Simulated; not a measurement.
Geometry relaxation of CaS

System: CaS (Fm-3m, 2 atoms in the cell).
Method: DFT PBE, scalar-relativistic, plane waves, PAW, no spin polarisation.

The structure derives from an entry of the Crystallography Open Database. It belongs to a series of runs on one base structure; here: relaxed again at 40 GPa on a finer mesh. Figures and captions count atoms from 1; the log counts them from 0 in places.

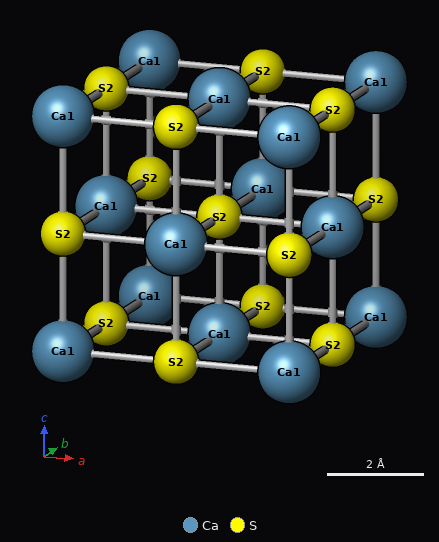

*The input geometry (ball-and-stick view of the cell 4 times as large as that of the calculation, set on its symmetry axes, seen slightly off an axis; atoms are numbered from 1 in the order of the input).*

### Key numbers

```tsv
quantity	value
outcome	converged
space group (tolerance 0.01 Å)	Fm-3m (225)
electrons treated	16
free energy	−2721.9919 eV
Fermi energy	10.204 eV
gap on the k-point mesh	1.16 eV
pressure	39.98 GPa
final volume	32.95 Å³
largest force (length of the vector) at the end	under 0.001 eV/Å
final cell	a = 3.598 Å, b = 3.598 Å, c = 3.598 Å, α = 60.00°, β = 60.00°, γ = 60.00°
hardware	1 thread of Intel Xeon (Granite Rapids), 192 GiB of memory available, shared host
wall time	1.4 s
peak memory	0.33 GiB
```

### Notes

The cell was relaxed to the target pressure of the input; what is minimised is then the enthalpy E + pV.

### Input
```yaml
crystal:
  lattice:
    - [0.0, 2.5444332185, 2.5444332185]
    - [2.5444332185, 0.0, 2.5444332185]
    - [2.5444332185, 2.5444332185, 0.0]
  atoms:
    - { symbol: Ca, position: [0.0, 0.0, 0.0] }
    - { symbol: S, position: [0.5, 0.5, 0.5] }
basis:
  ecutwfc: 420
kpoints:
  mp_grid: { grid: [10, 10, 10] }
hamiltonian:
  xc: pbe
scf:
  occupations: { method: fixed }
output:
  forces: true
  stress: true
  eigenvalues: true
  write_density: true
  write_potential: true
  elf: true
  volumetric_format: npy
relax:
  adjacent_minimum: "off"
  f_tol: 0.001
  max_steps: 60
  cell: { stress_tol: 0.02, p_target: 40.0 }
```

Command:
```bash
dft run input.yaml --threads 1 --pin off --max-ram 1228MiB --backend cpu --events-out ev --progress --plain --runs-dir out
```

### Output
```
Engine: dft, x86_64-unknown-linux-gnu
Pseudopotentials: kind: paw
Pseudopotential: Ca, paw, valence charge 10, recommended cutoff 420 eV (normal), Ca.paw
Pseudopotential: S, paw, valence charge 6, recommended cutoff 420 eV (normal), S.paw
Functional definition: PBE
  parameter kappa = 0.804
  parameter beta = 0.06672455060314922
  exchange = pbe_x(kappa = kappa, mu = beta*pi^2/3)
  correlation = pbe_c(beta = beta)
Crystal: 2 atoms, lattice volume = 32.946 Å³
Basis set: ecut = 420 eV, 645 PW (Γ), exchange–correlation on 50×50×50 points (8 copies of the dense FFT grid, shifted against one another)
Bands: 12, of which v1, the nominal top of the filled ones, is band 8 counted from 1 (7 counted from 0)
Symmetry: 48 space group operations
Space group: Fm-3m (ITA 225), of the structure as read, at distance tolerance 3.2e-5 Å
k-points: 47 of 1000
Non-local potential: Ca, projectors of the file, l = 0: 3, l = 1: 2, l = 2: 2
Non-local potential: S, projectors of the file, l = 0: 2, l = 1: 2, l = 2: 2
PAW form: soft (Blöchl's): semilocal exchange-correlation on the pseudo side does not see the compensation charge
PAW one-centre angular grid: Ca, 110 points (default); XC on 64 Gauss nodes
PAW one-centre angular grid: S, 110 points (default); XC on 64 Gauss nodes
Initial density: superposition of atomic densities (neutral atoms: chi_scale 0, normalization atom), corrected by the library's trained network
Initial wavefunctions: pseudopotential atomic-orbital guess
Functional: x = pbe(κ = 0.804, μ = 0.2195149727645171), c = pbe(β = 0.06672455060314922)
SCF iter   1: F=—  HF=-2721.994142 eV  |F-HF|=—  |Δ(HF+E_count)|=         —  Δρ=1.52e-3  dr2=1.31e-3  ethr=1.77e-3  ⟨swp⟩=4.3  Hψ=3278  notcnv=0  defer=41
preconditioner: auto → none  [insulator: Δε(μ)=1.127 eV  Ē_g=16.978 eV  n_scr=8 (ndim 8)  ℏωp=24.2 eV  f_vac=0.000  ε∞_Penn≈3.0]
SCF iter   2: F=—  HF=-2721.991872 eV  |F-HF|=—  |Δ(HF+E_count)|=   2.27e-3  Δρ=5.85e-4  dr2=6.81e-5  ethr=8.22e-6  ⟨swp⟩=2.7  Hψ=1378  notcnv=0  defer=87
SCF iter   3: F=—  HF=-2721.991883 eV  |F-HF|=—  |Δ(HF+E_count)|=   1.11e-5  Δρ=2.51e-4  dr2=1.21e-5  ethr=4.25e-7  ⟨swp⟩=1.9  Hψ=791  notcnv=0  defer=53
SCF iter   4: F=—  HF=-2721.991909 eV  |F-HF|=—  |Δ(HF+E_count)|=   2.62e-5  Δρ=2.47e-5  dr2=1.37e-7  ethr=7.58e-8  ⟨swp⟩=2.8  Hψ=962  notcnv=0  defer=77
iter 5 did not close the SCF: its close was put off for the readings that it lacked (scf_convergence_deferred on its scf_iter line)
SCF iter   5: F=-2721.991909 eV  HF=-2721.991909 eV  |F-HF|=1.54e-8  |Δ(HF+E_count)|=   9.80e-8  Δρ=7.12e-6  dr2=4.06e-9  ethr=8.58e-10  ⟨swp⟩=2.0  Hψ=752  notcnv=0  defer=78
SCF iter   6: F=-2721.991909 eV  HF=-2721.991909 eV  |F-HF|=3.68e-11  |Δ(HF+E_count)|=   1.68e-8  Δρ=3.38e-7  dr2=1.22e-11  ethr=2.54e-11  ⟨swp⟩=7.7  Hψ=4323  notcnv=0
SCF 1 converged in 6 iterations: F = -2721.991909 eV  dr2 = 1.22e-11
  greatest PAW one-centre occupation: 0.995 electrons in one spin orbital (limit 2), on the Ca atom at site 0 (counted from 0), in its partial waves of l = 0
relax step   1: F+E_penalty+E_count = -2721.99190921 eV  Δ(F+E_penalty+E_count) = +0.000e0 eV  max|allowed force component| = 4.010e-30 eV/Å  Δτ_max = 0.0000 Å  P = +39.984 GPa  Ω = 32.946 Å³  (6 SCF iters, dr2 threshold 1.00e-7 eV, accepted)
Initial density: handed on by an earlier stage of this run
Initial wavefunctions: pseudopotential atomic-orbital guess (no wavefunctions were taken with the density)
iter 1 solved again at ethr=2.36e-7 eV; its pass at ethr=3.10e-3 eV (dr2=3.78e-5 eV) is discarded
SCF iter   1: F=—  HF=-2721.991897 eV  |F-HF|=—  |Δ(HF+E_count)|=         —  Δρ=1.43e-6  dr2=3.89e-10  ethr=2.36e-7  ⟨swp⟩=2.6  Hψ=4704  notcnv=0  defer=85
eigensolver tolerance schedule: the retry pair's looser diagonalisation over-reported the residual by 97161.30 of it (diagonalisation noise at an unbounded share of the residual, at the tolerance the schedule requests for it); recorded, not acted on — ethr = c·dr2/N_el stays at c = 1.0e-1
preconditioner: auto → none  [insulator: Δε(μ)=1.157 eV  Ē_g=16.984 eV  n_scr=8 (ndim 8)  ℏωp=24.2 eV  f_vac=0.000  ε∞_Penn≈3.0]
SCF iter   2: F=—  HF=-2721.991909 eV  |F-HF|=—  |Δ(HF+E_count)|=   1.19e-5  Δρ=9.95e-7  dr2=3.30e-10  ethr=2.43e-12  ⟨swp⟩=3.1  Hψ=1319  notcnv=0  defer=29
SCF iter   3: F=—  HF=-2721.991909 eV  |F-HF|=—  |Δ(HF+E_count)|=  8.00e-11  Δρ=5.52e-7  dr2=7.06e-11  ethr=2.06e-12  ⟨swp⟩=2.3  Hψ=698  notcnv=0  defer=29
SCF iter   4: F=—  HF=-2721.991909 eV  |F-HF|=—  |Δ(HF+E_count)|=  6.37e-12  Δρ=2.95e-7  dr2=1.58e-11  ethr=1.00e-12  ⟨swp⟩=1.0  Hψ=564  notcnv=0  defer=29
SCF iter   5: F=-2721.991909 eV  HF=-2721.991909 eV  |F-HF|=0.00e0  |Δ(HF+E_count)|=  2.27e-12  Δρ=8.69e-8  dr2=1.16e-12  ethr=1.00e-12  ⟨swp⟩=6.5  Hψ=3704  notcnv=0
SCF 2 converged in 5 iterations: F = -2721.991909 eV  dr2 = 1.16e-12
relax step   2: F+E_penalty+E_count = -2721.99190921 eV  Δ(F+E_penalty+E_count) = -5.002e-12 eV  max|allowed force component| = 2.498e-30 eV/Å  Δτ_max = 0.0000 Å  P = +39.984 GPa  Ω = 32.946 Å³  stress off target by 1.64e-2 GPa  SCF on the basis re-selected at this cell (its energy is not comparable with the rows above)  (5 SCF iters)
```

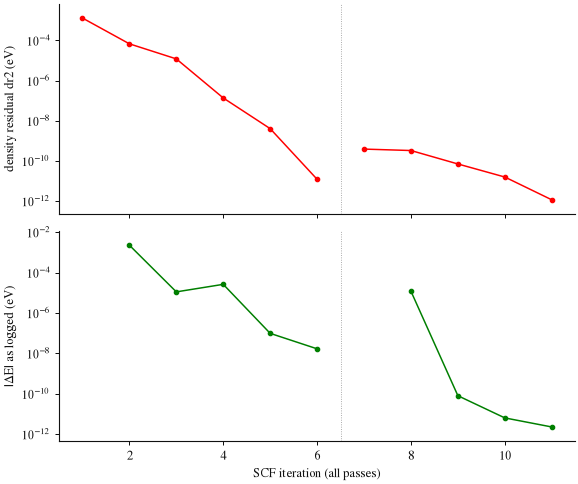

*Convergence of the self-consistent field: density residual dr2 and size of the energy change against the SCF iteration. The dotted lines part the SCF passes of the relaxation: geometry steps, rejected trials and re-solves on a re-selected basis.*

The passes take 6 and 5 iterations.

```
basis re-selected at this cell: Δ(F+E_penalty+E_count) = -5.002e-12 eV, ΔP = +0.000 GPa vs the last step (what re-selecting the basis moved, of the pressure what is left beyond the Pulay correction that the steps carried, after the strain that the cell walked since its last selection, with what the two solves' SCF thresholds leave and, on support functions, any second-order correction that the steps lacked; it is no measure of the basis error at this ecutwfc). This SCF's stress stands 1.64e-2 GPa from its target on what of the cell is left free (relax.cell.stress_tol is 2.00e-2 GPa) and its largest allowed force component is 2.50e-30 eV/Å (relax.f_tol is 1.00e-3 eV/Å): within both
SCF converged after 5 iterations
Free energy (F): -2721.991909 eV
Harris-Foulkes:  -2721.991909 eV  (|F-HF|=0.00e0)
Internal energy: -2721.991909 eV  (E = F + TS)
E sigma→0 (E₀):  -2721.991909 eV
Fermi energy:    10.203952 eV
--- Per-component energies (eV) ---
  E_band       = -66.363144
  E_kinetic    = 399.919014
  E_local      = -673.600203  (includes V_loc(G=0)·N_el)
  E_nonlocal   = 93.336675
  E_hartree    = 225.529013
  E_xc         = -240.495107
  E_vxc        = -266.879053  (∫ρ·V_xc dr)
  E_paw        = -1459.470649  (= ΣΔE_a)
  E_vpaw       = -70.197611  (= ΣTr[D̂ρ^β])
  E_aug_tail   = -0.000005  (compensation charges beyond the density's cutoff)
  E_ewald      = -1067.210648
  E_smearing   = -0.000000  (= −TS)
  E_closure    = 0.000000  (closes the sum)
  Σ components = -2721.991909   (vs F -2721.991909, Δ=0.00e0)
--- Forces (eV/Å), atoms counted from 1 ---
  atom   1  Ca    -0.00000000    -0.00000000     0.00000000
  atom   2  S      0.00000000    -0.00000000     0.00000000
  max |Σ_I F_I| component: 4.73e-30 eV/Å
--- Stress (GPa, compression-positive) ---
       39.983550       0.000000       0.000000
        0.000000      39.983550       0.000000
        0.000000       0.000000      39.983550
  P = ⅓ Tr σ = 39.9836 GPa (399.836 kbar)
--- Band table (eV; the first three rows and the last of 47) ---
  k-point 0: bands = ["-28.0845", "-9.0835", "-9.0835", "-9.0835", "-2.4633", "10.2040", "10.2040", "10.2040", "13.9366", "13.9366", "13.9366", "14.8652"]
  k-point 1: bands = ["-28.0784", "-9.1620", "-9.0874", "-9.0874", "-2.2983", "9.5794", "9.8869", "9.8869", "14.0792", "14.1694", "14.1694", "15.3506"]
  k-point 2: bands = ["-28.0624", "-9.3562", "-9.0978", "-9.0978", "-1.8586", "8.3039", "9.2495", "9.2495", "14.3172", "14.7611", "14.7611", "16.5648"]
  k-point 46: bands = ["-28.0006", "-9.4621", "-9.3707", "-9.3303", "-1.1270", "7.5959", "7.9257", "8.0296", "14.1086", "16.1721", "17.0625", "18.0745"]
--- Relaxed structure (1 steps of the walk, 1 accepted, 1 SCFs on fresh bases) ---
  F+E_penalty+E_count = -2721.99190921 eV   max|allowed force component| = 2.498e-30 eV/Å   (the final SCF, on the basis selected at the relaxed cell)
  cell:  # Å, volume = 32.9460 Å³
    - [0.0, 2.5444332185, 2.5444332185]
    - [2.5444332185, 0.0, 2.5444332185]
    - [2.5444332185, 2.5444332185, 0.0]
  atoms:
    - { symbol: Ca, position: [0.0, 0.0, 0.0] }
    - { symbol: S, position: [0.5, 0.5, 0.5] }
```

### Trajectory as extended XYZ (Å, eV, eV/Å), 2 frames, from step=1 to step=2
```
2
Lattice="0.0000 2.5444 2.5444 2.5444 0.0000 2.5444 2.5444 2.5444 0.0000" Properties=species:S:1:pos:R:3:forces:R:3 step=1 energy=-2721.99191 pressure_GPa=39.98
Ca    0.0000    0.0000    0.0000    0.0000   0.0000   0.0000
S     2.5444    2.5444    2.5444    0.0000   0.0000   0.0000
2
Lattice="0.0000 2.5444 2.5444 2.5444 0.0000 2.5444 2.5444 2.5444 0.0000" Properties=species:S:1:pos:R:3:forces:R:3 step=2 energy=-2721.99191 pressure_GPa=39.98
Ca    0.0000    0.0000    0.0000    0.0000   0.0000   0.0000
S     2.5444    2.5444    2.5444    0.0000   0.0000   0.0000
```

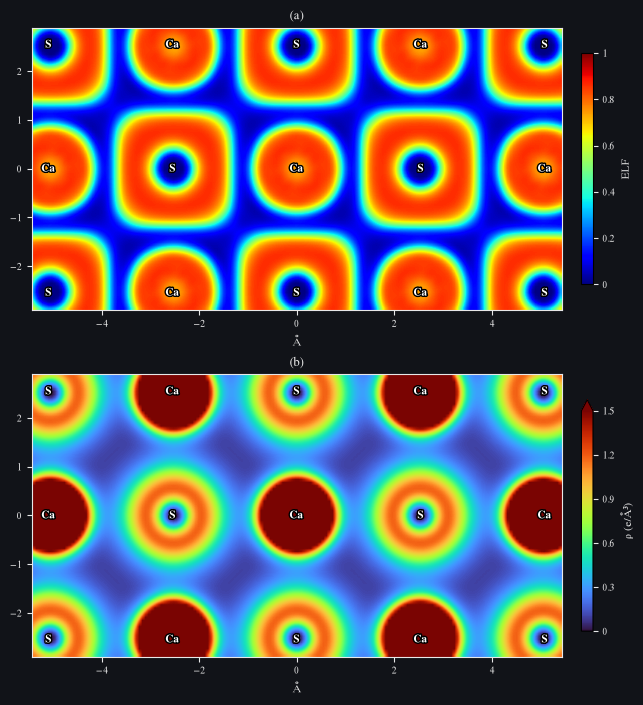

*(a) electron localisation function; (b) valence electron density on the (100) plane of the conventional cell.*

The section cuts through Ca and S sites. Ca–S (2.54 Å): ρ at the midpoint is about 0.33 e/Å³; the ELF is about 0.25 at the midpoint, as expected for ionic bonding with no shared pair. Away from the nuclei the density in this plane falls to 0.1 e/Å³ at its lowest. The strong features right at Ca lie inside the PAW spheres (semicore, d or f shells) and say nothing about bonding. In a PAW calculation such maps are meaningful between the atoms, not at the nuclei.

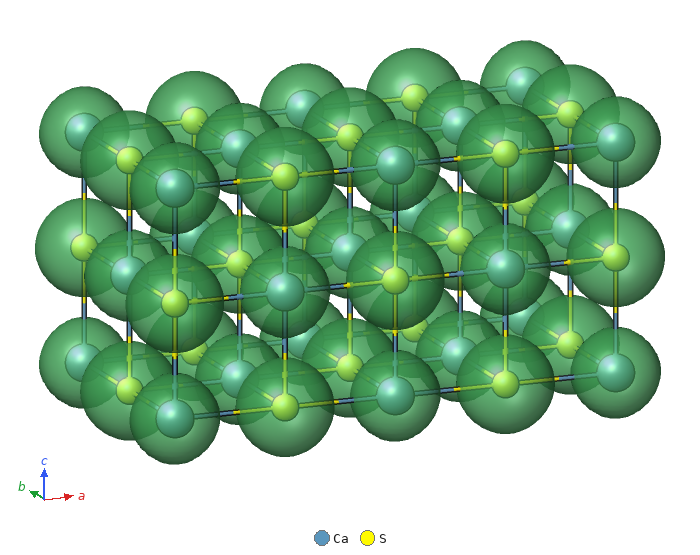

*Isosurface of the valence pseudo-density at 0.5 e/Å³ (green), seen slightly off an axis. Sticks mark near contacts. The outline is the cell set on symmetry axes.*

At this value the density breaks into separate islands; it holds about 70 % of the electrons treated as valence (semicore included). It is pinched off along the Ca–S (2.54 Å) contacts. On the grid the lowest density along these lines, outside the cores, is 0.31 e/Å³ (Ca–S, 2.54 Å).
